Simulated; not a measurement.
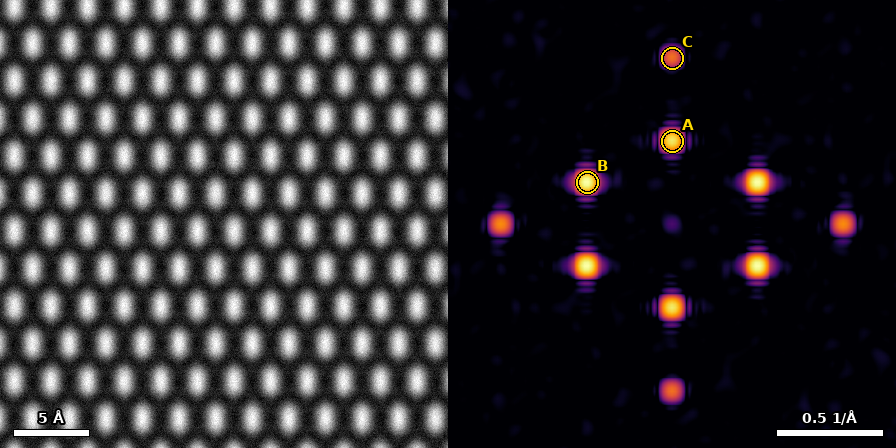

Phase-contrast TEM-like image of a crystal. Simulated in the weak-phase-object approximation with neutral-atom potentials: 80 kV, Cs = −15 µm, defocus +95 Å (negative is underfocus), defocus spread 12 Å, aperture 0.83 1/Å. Shot noise was added.

The right panel is the modulus of the image's Fourier transform on a logarithmic scale.

### Which lattice spacings do the marked spots stand for, and what angle do A and B enclose?

A: 2.5 Å, B: 2.2 Å, C: 1.3 Å; A and B enclose about 64°.

The crystal is Ti (P6_3/mmc, No. 194) along [101]; the spots are (010), (-1 1 1) and (020). Structure: the end point of a relaxation with DFT PBEsol, scalar-relativistic, plane waves, PAW.

Run time: the PBEsol cell relaxation behind this (2 atoms in its input) took 27 s (wall time) on one thread (processor not recorded). The program was a development build.
